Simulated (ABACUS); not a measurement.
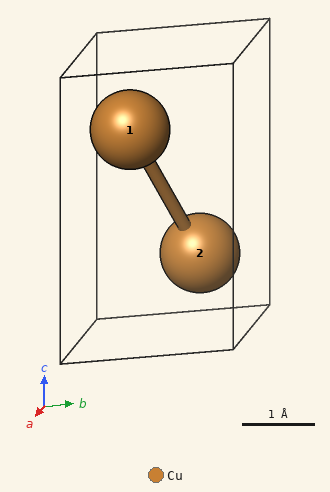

Fig. 1: The structure (ball-and-stick view of the cell of the calculation, seen slightly off an axis; atoms are numbered from 1 in the order of the input). Near neighbours in the crystal (not all of them lie inside the picture): Cu has 12 Cu at 2.52 to 2.53 Å.

# Run report: Cu, converge calculation (part 1 of 2)

Cu (2 atoms in the cell), computed with Kohn-Sham DFT of a periodic cell, PBE, SG15 ONCV 1.2 PBE, no spin polarisation (ABACUS 3.10.1).

The structure derives from a Materials Project entry. It belongs to a series of runs on one base structure; here: smearing_sigma = 0.007.

Log
```
ABACUS v3.10.1

               Atomic-orbital Based Ab-initio Computation at UStc

 ------------------------------------------------------------------------------------

 READING GENERAL INFORMATION
                           global_out_dir = OUT.Cu/
                           global_in_card = INPUT
                               pseudo_dir = ./
                              orbital_dir =
                                    DSIZE = 4
                                    GSIZE = 1

 READING UNITCELL INFORMATION
                                    ntype = 1
                  lattice constant (Bohr) = 1.88973
              lattice constant (Angstrom) = 1

 READING ATOM TYPE 1
                               atom label = Cu
                      L=0, number of zeta = 1
                      L=1, number of zeta = 1
                      L=2, number of zeta = 1
             number of atom for this type = 2

                        TOTAL ATOM NUMBER = 2
DIRECT COORDINATES
    atom                   x                   y                   z     mag                  vx                  vy                  vz
taud_Cu1            0.6666666667        0.3333333333        0.7500000000  0.0000        0.0000000000        0.0000000000        0.0000000000
taud_Cu2            0.3333333333        0.6666666667        0.2500000000  0.0000        0.0000000000        0.0000000000        0.0000000000

                          Volume (Bohr^3) = 154.343
                             Volume (A^3) = 22.8712

 Lattice vectors: (Cartesian coordinate: in unit of a_0)
              +2.5341                  +0                  +0
             -1.26705            +2.19459                  +0
                   +0                  +0            +4.11257
 Reciprocal vectors: (Cartesian coordinate: in unit of 2 pi/a_0)
            +0.394618           +0.227833                  -0
                   -0           +0.455666                  -0
                   +0                  -0           +0.243157
 The esolver type has been set to : ksdft_pw

                PAO radial cut off (Bohr) = 10

 Read in pseudopotential file is Cu_ONCV_PBE-1.2.upf
                     pseudopotential type = NC
          exchange-correlation functional = PBE
                 nonlocal core correction = 0
                        valence electrons = 19
                                     lmax = 2
                           number of zeta = 0
                     number of projectors = 6
                           L of projector = 0
                           L of projector = 0
                           L of projector = 1
                           L of projector = 1
                           L of projector = 2
                           L of projector = 2
     initial pseudo atomic orbital number = 0

 SETUP THE ELECTRONS NUMBER
            electron number of element Cu = 19
      total electron number of element Cu = 38
            AUTOSET number of electrons:  = 38
                           occupied bands = 19
                                   NBANDS = 23
                                   NLOCAL = 18

%%%%%%%%%%%%%%%%%%%%%%%%%%%%%%%%%%%%%%%%%%%%%%%%%%%%%%%%%%%%%%%%%%%%%%%%%%%%%%%%%%%%%%%%%%%%%%%%%%%%%%%%%%
 Warning: the number of valence electrons in pseudopotential > 11 for Cu: [Ar] 3d10 4s1
 Pseudopotentials with additional electrons can yield (more) accurate outcomes, but may be less efficient.
 If you're confident that your chosen pseudopotential is appropriate, you can safely ignore this warning.
%%%%%%%%%%%%%%%%%%%%%%%%%%%%%%%%%%%%%%%%%%%%%%%%%%%%%%%%%%%%%%%%%%%%%%%%%%%%%%%%%%%%%%%%%%%%%%%%%%%%%%%%%%

 SETUP THE PLANE WAVE BASIS
 energy cutoff for charge/potential (unit:Ry) = 368
            fft grid for charge/potential = [ 30, 30, 48 ]
                        fft grid division = [ 1, 1, 1 ]
        big fft grid for charge/potential = [ 30, 30, 48 ]
                                     nbxx = 43200
                                     nrxx = 43200

 SETUP PLANE WAVES FOR CHARGE/POTENTIAL
                    number of plane waves = 18413
                         number of sticks = 583

 PARALLEL PW FOR CHARGE/POTENTIAL
     PROC   COLUMNS(POT)             PW
        1            583          18413
 --------------- sum -------------------
        1            583          18413
                            number of |g| = 939
                                  max |g| = 33.2469
                                  min |g| = 0

----------- Double Check Mixing Parameters Begin ------------
mixing_type: broyden
mixing_beta: 0.7
mixing_gg0: 1
mixing_gg0_min: 0.1
mixing_ndim: 8
----------- Double Check Mixing Parameters End ------------

 LATTICE VECTORS: (CARTESIAN COORDINATE: IN UNIT OF A0)
              +2.5341                  +0                  +0
             -1.26705            +2.19459                  +0
                   +0                  +0            +4.11257
                       right hand lattice = 1
                                   NORM_A = 2.5341
                                   NORM_B = 2.5341
                                   NORM_C = 4.11257
                           ALPHA (DEGREE) = 90
                           BETA  (DEGREE) = 90
                           GAMMA (DEGREE) = 120

 The lattice vectors have been changed (STRU_SIMPLE.cif)

(for optimal symmetric configuration:)
                             BRAVAIS TYPE = 4
                     BRAVAIS LATTICE NAME = 04. Hexagonal cell
                                    ibrav = 4
                                    IBRAV = 4
                                  BRAVAIS = HEXAGONAL CELL
                       LATTICE CONSTANT A = 2.5341
                                C/A RATIO = 1.62289
Original cell was already a primitive cell.
                        ROTATION MATRICES = 24
              PURE POINT GROUP OPERATIONS = 12
                   SPACE GROUP OPERATIONS = 24
                                       C2 = 3
                                       C3 = 2
                                       C4 = 0
                                       C6 = 0
                                       S1 = 3
                                       S3 = 0
                                       S4 = 0
                                       S6 = 2
                              POINT GROUP = D_3d
                                       C2 = 7
                                       C3 = 2
                                       C4 = 0
                                       C6 = 2
                                       S1 = 7
                                       S3 = 2
                                       S4 = 0
                                       S6 = 2
               POINT GROUP IN SPACE GROUP = D_6h

 SETUP K-POINTS
                                    nspin = 1
                   Input type of k points = Monkhorst-Pack(Gamma)
                                   nkstot = 600
                       right hand lattice = 1
(for reciprocal lattice: )
                             BRAVAIS TYPE = 4
                     BRAVAIS LATTICE NAME = 04. Hexagonal cell
                                    ibrav = 4
                       right hand lattice = 1
(for k-lattice: )
                             BRAVAIS TYPE = 4
                     BRAVAIS LATTICE NAME = 04. Hexagonal cell
                                    ibrav = 4
                       right hand lattice = 1
                        ROTATION MATRICES = 24
                               nkstot_ibz = 56
K-POINTS REDUCTION ACCORDING TO SYMMETRY
     IBZ    DIRECT_X    DIRECT_Y    DIRECT_Z  WEIGHT  ibz2bz
       1  0.00000000  0.00000000  0.00000000  0.0017       0
       2 -0.10000000  0.10000000  0.00000000  0.0100       1
       3 -0.20000000  0.20000000  0.00000000  0.0100       2
       4 -0.30000000  0.30000000  0.00000000  0.0100       3
       5 -0.40000000  0.40000000  0.00000000  0.0100       4
       6  0.50000000  0.50000000  0.00000000  0.0050       5
       7 -0.10000000  0.20000000  0.00000000  0.0100      11
       8 -0.20000000  0.30000000  0.00000000  0.0200      12
       9 -0.30000000  0.40000000  0.00000000  0.0200      13
      10  0.50000000  0.40000000  0.00000000  0.0200      14
      11 -0.20000000  0.40000000  0.00000000  0.0100      22
      12  0.50000000  0.30000000  0.00000000  0.0200      23
      13  0.40000000  0.40000000  0.00000000  0.0100      24
      14  0.40000000  0.30000000  0.00000000  0.0100      33
      15  0.00000000  0.00000000  0.16666667  0.0033     100
      16 -0.10000000  0.10000000  0.16666667  0.0200     101
      17 -0.20000000  0.20000000  0.16666667  0.0200     102
      18 -0.30000000  0.30000000  0.16666667  0.0200     103
      19 -0.40000000  0.40000000  0.16666667  0.0200     104
      20  0.50000000  0.50000000  0.16666667  0.0100     105
      21 -0.10000000  0.20000000  0.16666667  0.0200     111
      22 -0.20000000  0.30000000  0.16666667  0.0400     112
      23 -0.30000000  0.40000000  0.16666667  0.0400     113
      24  0.50000000  0.40000000  0.16666667  0.0400     114
      25 -0.20000000  0.40000000  0.16666667  0.0200     122
      26  0.50000000  0.30000000  0.16666667  0.0400     123
      27  0.40000000  0.40000000  0.16666667  0.0200     124
      28  0.40000000  0.30000000  0.16666667  0.0200     133
      29  0.00000000  0.00000000  0.33333333  0.0033     200
      30 -0.10000000  0.10000000  0.33333333  0.0200     201
[... 26 further k points ...]

                               nkstot now = 56
[... K-POINTS DIRECT COORDINATES: 56 rows ...]

           k-point number in this process = 14
       minimum distributed K point number = 14
[... stars of the k points ...]

[... K-POINTS CARTESIAN COORDINATES: 14 rows ...]

[... K-POINTS DIRECT COORDINATES: 14 rows ...]

 SETUP PLANE WAVES FOR WAVE FUNCTIONS
     energy cutoff for wavefunc (unit:Ry) = 92
              fft grid for wave functions = [ 30, 30, 48 ]
                    number of plane waves = 3393
                         number of sticks = 187

 PARALLEL PW FOR WAVE FUNCTIONS
     PROC   COLUMNS(POT)             PW
        1            187           3393
 --------------- sum -------------------
        1            187           3393

 SETUP NONLOCAL PSEUDOPOTENTIALS IN PLANE WAVE BASIS
 Cu non-local projectors:
 projector 1 L=0
 projector 2 L=0
 projector 3 L=1
 projector 4 L=1
 projector 5 L=2
 projector 6 L=2
      TOTAL NUMBER OF NONLOCAL PROJECTORS = 36

 Init Non-Local PseudoPotential table :
 Init Non-Local-Pseudopotential done.

                                     npwx = 2315

 -------------------------------------------
 SELF-CONSISTENT
 -------------------------------------------
                                 init_chg = atomic

 PW ALGORITHM --------------- ION=   1  ELEC=   1--------------------------------
 Notice: Threshold on eigenvalues was too large.
 hsover_error=0.38 > DRHO=0.0125649
 Origin diag ethr = 0.01
 New diag ethr = 3.30656e-05

 Density error is 0.0121408775892
                          Error Threshold = 3.30655600868e-05
----------------------------------------------------------
     Energy           Rydberg                 eV
----------------------------------------------------------
 E_KohnSham     -730.4119622217      -9937.7645735760
 E_Harris       -728.0950995511      -9906.2420397725
 E_Fermi        1.3297989106         18.0928423784
----------------------------------------------------------

 PW ALGORITHM --------------- ION=   1  ELEC=   2--------------------------------

 Density error is 0.0113241179769
                          Error Threshold = 3.19496778663e-05
----------------------------------------------------------
     Energy           Rydberg                 eV
----------------------------------------------------------
 E_KohnSham     -730.4136678106      -9937.7877793038
 E_Harris       -733.1101670524      -9974.4755336439
 E_Fermi        1.3518538344         18.3929150109
----------------------------------------------------------

 PW ALGORITHM --------------- ION=   1  ELEC=   3--------------------------------

 Density error is 0.00024785520879
                          Error Threshold = 2.98003104656e-05
----------------------------------------------------------
     Energy           Rydberg                 eV
----------------------------------------------------------
 E_KohnSham     -730.4162035062      -9937.8222792118
 E_Harris       -730.0758041072      -9933.1909077897
 E_Fermi        1.3389268203         18.2170339613
----------------------------------------------------------

 PW ALGORITHM --------------- ION=   1  ELEC=   4--------------------------------
```

The command was `OMP_NUM_THREADS=1 mpirun -np 4 abacus > log`.
